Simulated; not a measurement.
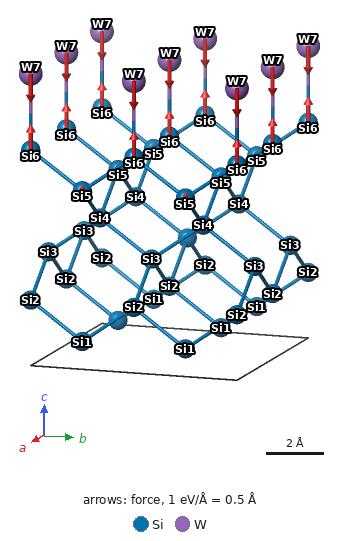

Starting geometry of a slab of composition Si6W (cut from the Fd-3m phase) with the computed forces as red arrows. The picture is a ball-and-stick view of the 2 × 2 repeat of the cell, outlined in the plane, without the vacuum, seen slightly off an axis.

Case: W put at a top Si site. The slab is the (1 0 0) face of Si with W on it. 3 atoms are held fixed.

Method: DFT PBEsol, scalar-relativistic, plane waves, PAW.

Input
```yaml
crystal:
  lattice:
    - [3.8417168269, 0.0, 0.0]
    - [0.0, 3.8417168269, 0.0]
    - [0.0, 0.0, 25.7912600493]
  atoms:
    - { symbol: Si, position: [0.0, 0.5, 0.3295690084] }
    - { symbol: Si, position: [0.0, 0.0, 0.3822322752] }
    - { symbol: Si, position: [0.5, 0.0, 0.4348955421] }
    - { symbol: Si, position: [0.5, 0.5, 0.4872505138] }
    - { symbol: Si, position: [0.0, 0.5, 0.5400001627] }
    - { symbol: Si, position: [0.0, 0.0, 0.5916358922] }
    - { symbol: W, position: [0.0, 0.0, 0.6978734313], spin: 4.0 }
basis:
  ecutwfc: 420
kpoints:
  mp_grid: { grid: [8, 8, 1] }
hamiltonian:
  xc: pbesol
scf:
  occupations: { method: gaussian, width: 0.05 }
output:
  forces: true
  eigenvalues: true
  populations: true
  write_density: true
  write_potential: true
  elf: true
  volumetric_format: npy
magnetization:
  spin_polarized: true
relax:
  adjacent_minimum: "off"
  f_tol: 0.03
  max_steps: 70
  constraints: [{ sites: [0, 1, 2] }]
efield:
  axis: 3
  dipole_correction: true
  ramp_width: 0.04
```

Launched with:
```bash
dft run input.yaml --threads 1 --pin off --max-ram 2560MiB --backend cpu --events-out ev --progress --plain --runs-dir out
```

Question: What follows when this structure is relaxed?

Answer: It isn't relaxed: the largest force vector, on W7, is 2.12 eV/Å. The final displacements follow the starting forces only in part (cosine between the two patterns 0.75). Over 4 accepted moves (5 points after the start) the energy falls by 0.575 eV per cell of the calculation. The largest force component left free by the constraints goes from 2.1 to 0.012 eV/Å. 1 step only repeated the SCF at the same geometry. W7 moves most: 0.40 Å along the normal (−c). Largest moves by element: W 0.40 Å, Si 0.01 Å. The cell doesn't change. Among the contacts that change: Si6–W7 2.740 → 2.337 Å, Si4–Si5 2.354 → 2.361 Å, Si5–Si6 2.337 → 2.332 Å. Cost: 5.3 min on 1 thread of Arm Neoverse V2, with other jobs on the host, peak memory 0.8 GiB.

Limits of the set-up: the periodic images lie only 3.8 Å apart, so the values are limited by the cell's size.
